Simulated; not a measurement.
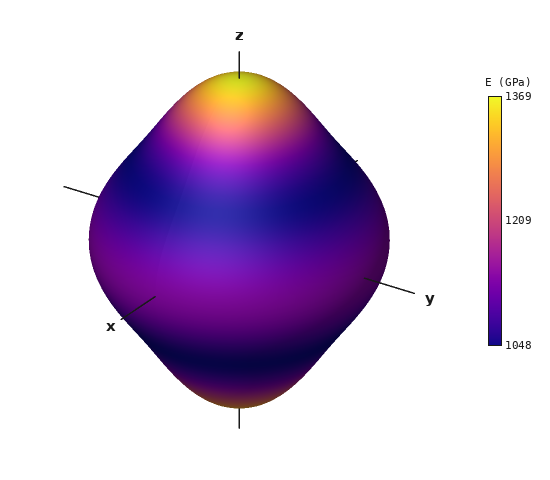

The picture above shows the Young's modulus as a surface whose radius and colour give its value in each direction for C, space group P6_3/mmc (No. 194).

Starting cell:
```xyz
4
Lattice="2.5221 0.0000 0.0000 -1.2611 2.1842 0.0000 0.0000 0.0000 4.1186" Properties=species:S:1:pos:R:3 pbc="T T T"
C     1.2611    0.7281    3.8612
C     0.0000    1.4561    1.8019
C     1.2611    0.7281    2.3167
C     0.0000    1.4561    0.2574
```

Method: plane-wave DFT, no spin polarisation; elastic constants in Voigt order on the axes of the given cell. Level: LDA.

| setting | value |
| --- | --- |
| k mesh | 9×9×5 |
| occupations | fixed |
| potentials | built-in PAW |
| wave cutoff | 420 eV |
| density cutoff | 1680 eV |
| program settings | xc grid level 1 |

**Between which limits does E lie over all directions?**

Over all directions E runs from 1048 to 1369 GPa, a ratio of 1.31.

**What is E along the Cartesian axes and along their diagonal?**

E is 1137 GPa along x, 1137 GPa along y and 1369 GPa along z, and 1049 GPa along the body diagonal x + y + z.

Keep in mind: cell stressed by over 3 GPa; pulay correction over one gpa.

Time and hardware: the LDA elastic-constant run behind this (4 atoms in its input) took 24 s (wall time) on 2 threads of Intel Xeon at 2.5 GHz (Skylake/Cascade Lake), with a peak memory of 0.34 GiB. The host was shared with other jobs. The program was a development build.
